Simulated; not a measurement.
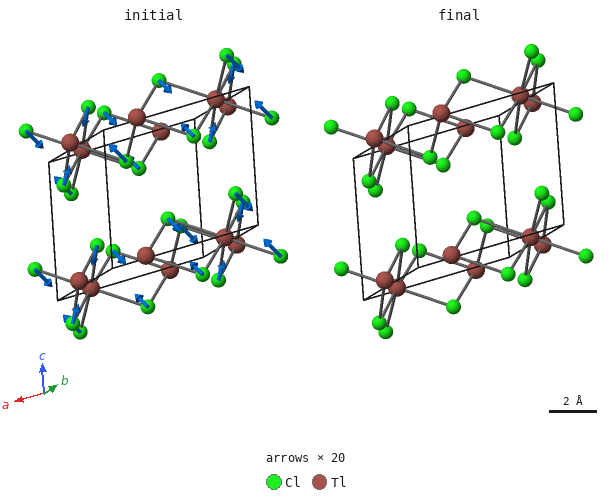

The structure of crystalline TlCl3 (set up in C2/m) before (left) and after (right) a relaxation, at one scale. The blue arrows give the displacements (the part carried along by the change of the cell is left out), magnified 20 times.

A ball-and-stick model of the cell of the calculation, seen from a free direction.

Theory: DFT PBEsol, scalar-relativistic, plane waves, PAW. Settings: plane-wave cutoff 420 eV; k-point mesh 6 × 6 × 6; occupations gaussian; smearing width 0.02 eV; no spin polarisation; cell and atoms relaxed; force threshold 0.005 eV/Å; at most 80 steps.

What changed between the two?

After 5 accepted moves (6 points after the start) the energy has fallen by 10.1 meV per cell of the calculation. Largest force component: 0.088 eV/Å at the start, 0.0026 eV/Å at the end. The pressure goes from −0.44 to 0.01 GPa. At 1 point the geometry stayed and the basis and grid were re-selected for the new cell (energy shift of 0.9 meV per cell of the calculation at most each time). The largest moves relative to the cell, 0.062 Å, are those of Cl atoms. By element the largest moves are Cl 0.062 Å, Tl 0.003 Å. The drawn cell changes as follows: a = b 6.643 → 6.639 Å (−0.1 %), c 6.494 → 6.635 Å (+2.2 %), α 99.5° → 99.1°, β 99.5° → 99.1°; the volume changes by +2.7 %. Near-neighbour distances that change, for instance: Cl–Tl 2.617 → 2.605 Å. The space group stays C2/m (No. 12).

Cost: the PBEsol cell relaxation behind this (8 atoms in its input) took 2.4 min (wall time) on 2 threads of Arm Neoverse V1, with a peak memory of 0.81 GiB. Launch command: `dft run input.yaml --threads 2 --pin off --max-ram 5632MiB --backend cpu --events-out ev --progress --plain --runs-dir out`. The host was shared, and the program was a development build.
